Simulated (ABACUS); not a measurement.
**A series of single points on BaTiO3**

System: BaTiO3 (Pm-3m, 5 atoms in the cell).
Method: Kohn-Sham DFT of a periodic cell, PBEsol, PseudoDojo NC SR 0.4.1 PBEsol standard, no spin polarisation (ABACUS 3.10.1).

The 7 runs differ only in the geometry, by an even scaling of the cell at fixed fractional positions. The structure derives from an entry of the Crystallography Open Database.

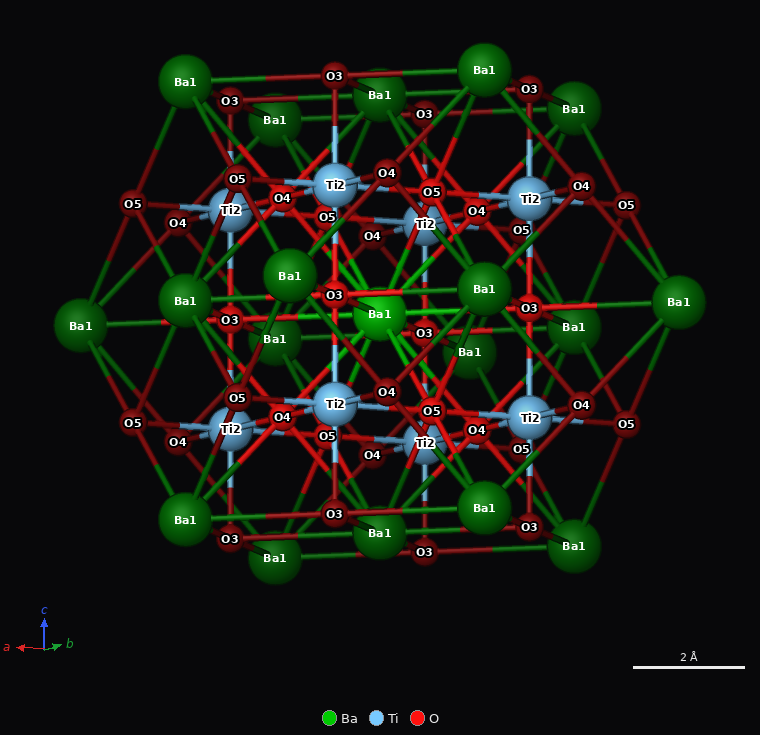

Figure 1. The structure of run 4 (ball-and-stick view of the cell of the calculation, seen at an oblique angle; neighbours outside the cell are drawn fainter; atoms are numbered from 1 in the order of the input). An atom can appear more than once, as a periodic image.

## Input file of run 4
```
INPUT_PARAMETERS
suffix              BaTiO3
calculation         scf
basis_type          pw
pseudo_dir          ./
symmetry            1
dft_functional      pbesol
ecutwfc             84
pseudo_rcut         7
nspin               1
nbands              24
ks_solver           dav
smearing_method     fd
smearing_sigma      0.00367493
scf_thr             1e-08
scf_nmax            100
mixing_type         broyden
mixing_beta         0.7
cal_force           1
cal_stress          1
kpar                4
```

## File STRU of run 4
```
ATOMIC_SPECIES
Ba 137.3270 Ba.upf
Ti 47.8670 Ti.upf
O 15.9990 O.upf

LATTICE_CONSTANT
1.8897261246

LATTICE_VECTORS
4.0060000000 0.0000000000 0.0000000000
0.0000000000 4.0060000000 0.0000000000
0.0000000000 0.0000000000 4.0060000000

ATOMIC_POSITIONS
Direct

Ba
0.0
1
0.5000000000 0.5000000000 0.5000000000 1 1 1

Ti
0.0
1
0.0000000000 0.0000000000 0.0000000000 1 1 1

O
0.0
3
0.0000000000 0.0000000000 0.5000000000 1 1 1
0.0000000000 0.5000000000 0.0000000000 1 1 1
0.5000000000 0.0000000000 0.0000000000 1 1 1
```

## File KPT of run 4
```
K_POINTS
0
Gamma
7 7 7 0 0 0
```

Command:
```bash
OMP_NUM_THREADS=1 mpirun -np 4 abacus > log
```

Run 6 differs from it as follows:
```diff
-4.0060000000 0.0000000000 0.0000000000
-0.0000000000 4.0060000000 0.0000000000
-0.0000000000 0.0000000000 4.0060000000
+4.0587165717 0.0000000000 0.0000000000
+0.0000000000 4.0587165717 0.0000000000
+0.0000000000 0.0000000000 4.0587165717
```

## Results, with one run withheld

```csv
run,volume per atom (Å³),"free energy per atom, from the lowest run given (meV)",pressure (GPa),gap on the mesh (eV)
1,12.086,9.67,7.16,1.94
2,12.343,1.60,2.90,1.90
3,12.601,0.00,−0.90,1.85
4,12.858,4.17,−4.30,1.81
5,13.115,13.50,−7.34,1.77
6,13.372,?,?,?
7,13.629,45.47,−12.46,1.69
```

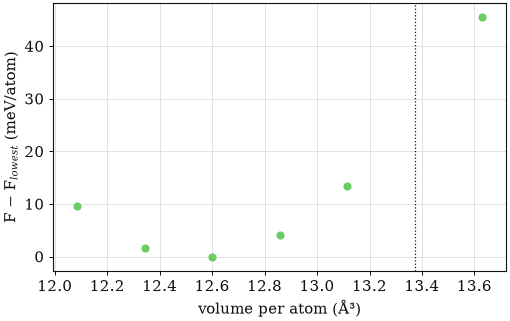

Figure 2. Free energy per atom of the runs given; the dotted line marks run 6.

What should run 6 give?

A cubic polynomial in V^(−2/3) (the Birch–Murnaghan form), fitted to the 6 runs given, misses them by under 0.01 meV per atom. With x = V^(−2/3) − 0.18318 Å⁻², it reads F = 1.849 − 1926.5 x + 4.5759e+05 x² + 6.2748e+05 x³ (meV per atom). At run 6 it gives 27.43 meV per atom, and the run itself gives 27.43. The slope of the fit gives a pressure −dF/dV of −10.01 GPa there, and the run prints −10.04 GPa. The fit has its minimum at 12.539 Å³ per atom, where V d²F/dV² gives 180 GPa: the bulk modulus at this level, since symmetry fixes the shape and the positions. The gap on the mesh goes, without turning, from 1.94 eV in run 1 to 1.69 eV in run 7; run 6 has 1.73 eV. These are gaps of this functional on this mesh, which can miss the band edges; they aren't the measured gap.

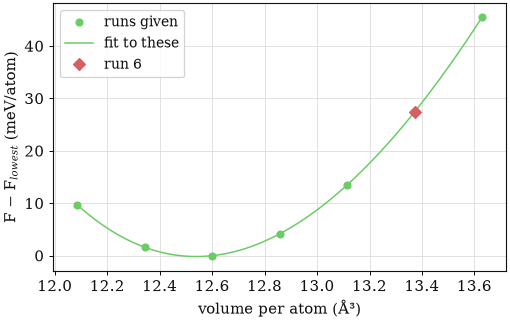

Figure 3. The fit and the withheld run.

## Some lines of the output (run 6)
```
[...]
 E_Fermi        0.8462670563         11.5140539956
 E_Fermi        0.8178547611         11.1274848875
 E_Fermi        0.7717890035         10.5007281016
 E_Fermi        0.7717156588         10.4997301957
 E_Fermi        0.7725263572         10.5107603137
 E_Fermi        0.7726899403         10.5129859760
 E_Fermi        0.7727098053         10.5132562523
 E_Fermi        0.7727056367         10.5131995352
 E_KS(sigma->0) -274.3777860545      -3733.1012949662
 E_Fermi        0.7727059186         10.5132033719
 final etot is -3733.101295 eV
 EFERMI = 10.513203372 eV
 TOTAL-PRESSURE: -100.439429 KBAR
 !FINAL_ETOT_IS -3733.1012949689529705 eV
```

Time and hardware: 7 timed runs behind this (PBEsol equation of state; inputs of 5 atoms) took 9.6 to 12 s of wall time each (median 11 s), on 4 MPI ranks of Intel Xeon 6975P-C (Granite Rapids). The hosts were shared with other jobs, which can slow a run.
